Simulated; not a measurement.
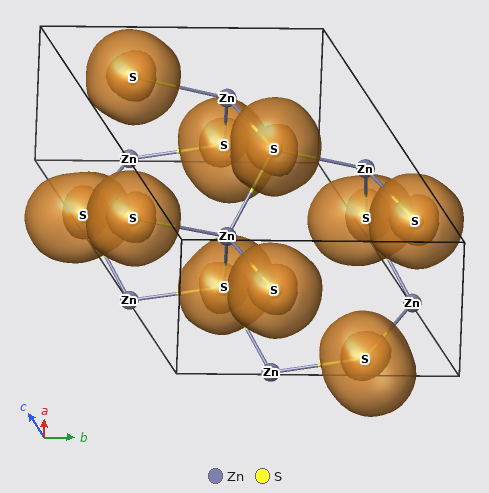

Figure. Zn₅S₆ (cell charge −2, with a compensating background) (distorted or defective cell). Isosurface of the ELF at 0.75 (orange), seen at an oblique angle. Core shells and regions of very low density are left out. Sticks mark near contacts.

The program warned that a starting moment wasn't kept; spin-polarised, but the moments vanished.

These are results of an electronic-structure code, DFT PBE, scalar-relativistic, plane waves, PAW, not measurements.

The calculation's input:

```
crystal:
  lattice:
    - [0.0, 0.0, -6.3046430411]
    - [-5.7661004008, -3.3290596185, 0.0]
    - [1.0e-10, 6.6581192371, 0.0]
  atoms:
    - { symbol: Zn, position: [1.0165780404, 1.0, 0.3333333333] }
    - { symbol: Zn, position: [1.0165780404, 0.3333333333, 1.0] }
    - { symbol: Zn, position: [0.4886107143, 0.3406828698, 0.3406828698] }
    - { symbol: Zn, position: [0.4886107143, 0.6666666667, 0.9926504635] }
    - { symbol: Zn, position: [0.4886107143, 0.9926504635, 0.6666666667] }
    - { symbol: S, position: [0.6249841949, 0.6666666667, 0.6666666667], spin: 0.5 }
    - { symbol: S, position: [0.6291934965, 1.0, 0.3333333333] }
    - { symbol: S, position: [0.6291934965, 0.3333333333, 1.0] }
    - { symbol: S, position: [0.1226357539, 0.3312531647, 0.3312531647], spin: 0.5 }
    - { symbol: S, position: [0.1226357539, 0.6666666667, 1.0020801686], spin: 0.5 }
    - { symbol: S, position: [0.1226357539, 1.0020801686, 0.6666666667], spin: 0.5 }
  host:
    lattice:
      - [3.8440669338, 0.0, 0.0]
      - [-1.9220334669, 3.3290596186, 0.0]
      - [0.0, 0.0, 6.3046430411]
    atoms:
      - { symbol: Zn, position: [0.3333333333, 0.6666666667, 0.0002666736] }
      - { symbol: Zn, position: [0.6666666667, 0.3333333333, 0.5002666736] }
      - { symbol: S, position: [0.3333333333, 0.6666666667, 0.3747333264] }
      - { symbol: S, position: [0.6666666667, 0.3333333333, 0.8747333264] }
total_charge: -2
basis:
  ecutwfc: 420
  xc_grid: 2
kpoints:
  mp_grid: { grid: [2, 2, 2], shift: [0.0, 0.0, 0.0] }
hamiltonian:
  xc: pbe
scf:
  occupations: { method: gaussian, width: 0.01 }
output:
  forces: true
  stress: false
  eigenvalues: true
  populations: true
  charged_corrections:
    defect_position: [0.99973333, 0.66666667, 0.66666667]
    epsilon: [[9.0014, 0.0, 0.0], [0.0, 9.0014, 0.0], [0.0, 0.0, 9.607]]
  write_density: true
  write_potential: true
  elf: true
  volumetric_format: npy
magnetization:
  spin_polarized: true
relax:
  adjacent_minimum: "off"
  f_tol: 0.025
  max_steps: 45
```

Launched as:

```sh
dft run input.yaml --threads 4 --pin off --max-ram 8192MiB --backend cpu --events-out ev --progress --plain --runs-dir out
```

The fields are those of the relaxed geometry.

What do the ELF domains correspond to?

Answer. At this value the surface marks out six regions wrapped around S (the valence shell of each), counted in one cell of 11 atoms. Any copies at cell faces, edges or corners count once.

Values along some short contacts:
Zn–S (2.31 Å): the ELF peaks at about 0.85 in the valence shell of S, 0.9 Å from its nucleus, and is about 0.55 at the midpoint. Zn–S (2.41 Å): the ELF peaks at about 0.90 in the valence shell of S, 0.8 Å from its nucleus, and is about 0.55 at the midpoint.

Metal or insulator at this level of theory?

Answer. It is gapped, with a Kohn–Sham gap of 2.0 eV on the k-point mesh (the band edges may lie off the mesh, which would make the gap smaller).

Timing: the PBE relaxation behind this (11 atoms in its input) took 5.3 s of wall time on 4 threads of Arm Neoverse V1, with a peak memory of 0.64 GiB. The machine was shared, so the time is rough. The program was a development build.
